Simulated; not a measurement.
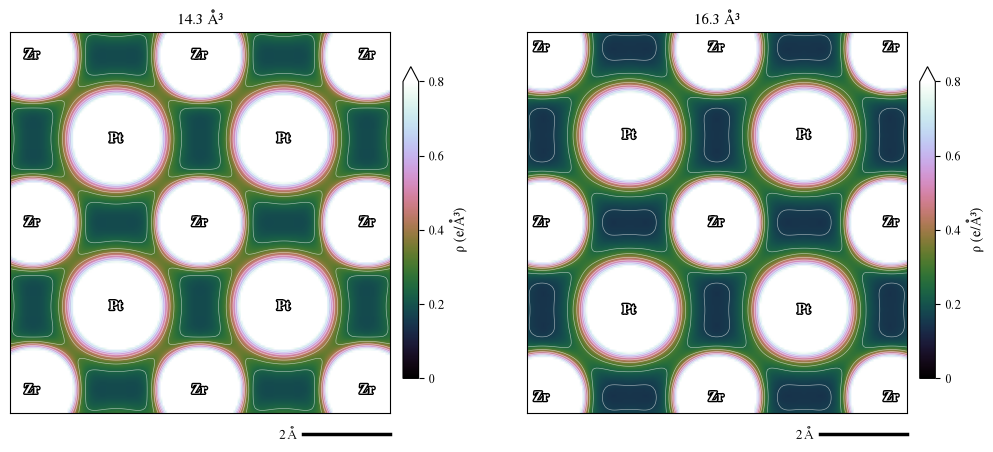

ZrPt₃. The valence charge density (pseudo) of cells scaled evenly to different volumes (given per atom above each panel), on the (001) plane of each (indices in the axes of the cell below), at one length scale and on one colour scale.

Theory: DFT r2SCAN, scalar-relativistic, plane waves, PAW.

In a PAW calculation such maps are meaningful between the atoms, not at the nuclei.

The largest cell:

```xyz
4
Lattice="4.0220 0.0000 0.0000 0.0000 4.0220 0.0000 0.0000 0.0000 4.0220" Properties=species:S:1:pos:R:3 pbc="T T T"
Zr    0.0000    0.0000    0.0000
Pt    0.0000    2.0110    2.0110
Pt    2.0110    0.0000    2.0110
Pt    2.0110    2.0110    0.0000
```

| volume (Å³/atom) | Zr–Pt contact in the plane (Å) | ρ at its midpoint (e/Å³) | pressure (GPa) | 
| --- | --- | --- | --- |
| 14.31 | 2.725 | 0.362 | 42.0 | 
| 15.29 | 2.786 | ? | ? | 
| 16.27 | 2.844 | 0.296 | 0.0 | 

What values belong in the row with question marks?

Answer. Over the known rows ln ρ falls by 1.69 per Å of Zr–Pt distance (the line through the two), which gives 0.327 e/Å³ at 2.786 Å; the calculation gives 0.327 e/Å³. For the pressure, a straight line in volume between the neighbouring rows gives 21.0 GPa; the calculation gives 17.3, lower because pressure rises ever faster on compression.

Wall time of the runs with 4 atoms in the input: r2SCAN single point (2 runs), 15 to 20 s each; r2SCAN cell relaxation, 88 s. They ran on one thread of Arm Neoverse V2 or virtual AMD Turin (Zen 5). The times give a sense of scale, and aren't a controlled comparison. The hosts were shared with other jobs. The program was a development build.
